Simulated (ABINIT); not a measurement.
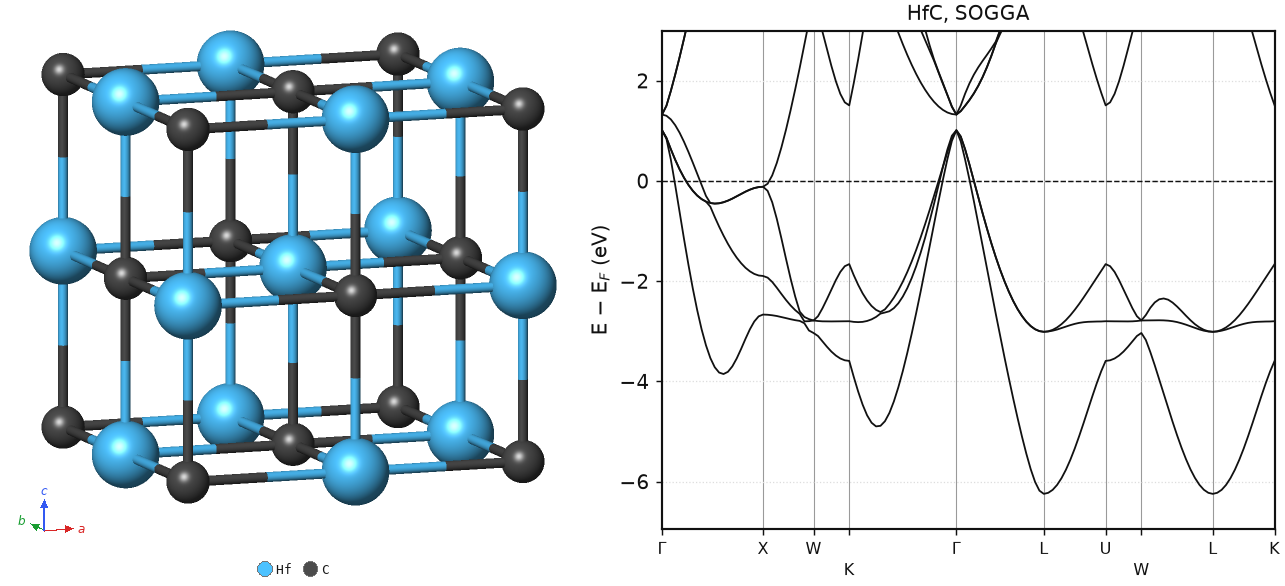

Band structure, beside the structure. Energies are counted from the Fermi level. The path runs straight from each named point to the next.

System: rocksalt HfC, space group Fm-3m (No. 225), 2 atoms in the primitive cell.

```cif
data_structure
_symmetry_space_group_name_H-M 'Fm-3m'
_symmetry_Int_Tables_number 225
_cell_length_a 4.6500
_cell_length_b 4.6500
_cell_length_c 4.6500
_cell_angle_alpha 90.000
_cell_angle_beta 90.000
_cell_angle_gamma 90.000
_cell_volume 100.54
loop_
_atom_site_label
_atom_site_type_symbol
_atom_site_symmetry_multiplicity
_atom_site_Wyckoff_symbol
_atom_site_fract_x
_atom_site_fract_y
_atom_site_fract_z
_atom_site_occupancy
Hf1 Hf 4 b 0.50000 0.00000 0.00000 1
C1 C 4 a 0.00000 0.00000 0.00000 1
```

Level of theory: SOGGA, JTH PAW PBE v2.0, no spin polarisation, no spin-orbit coupling, 10×10×10 k mesh, 544 eV cutoff, Fermi-Dirac smearing of 0.05 eV; code ABINIT 10.8.3 (patched build).

**Is there a gap at the Fermi level?**

A metal: 4 bands cross the Fermi level along this path.

**On which lines of the path do bands cross the Fermi level?**

Bands cross the Fermi level on Γ–X, X–W, K–Γ and Γ–L, and not on W–K, L–U, U–W, W–L and L–K.

The PAW data sets were made with another functional. Spin-orbit coupling is left out, which matters for Hf. The cell is at −8 GPa in this functional.

Cost: the SOGGA band structure behind this (2 atoms in its input) took 53 s of wall time on one thread of Arm Neoverse V1. Launch command: `abinit run.abi > log 2>&1`. The host was shared with other jobs.
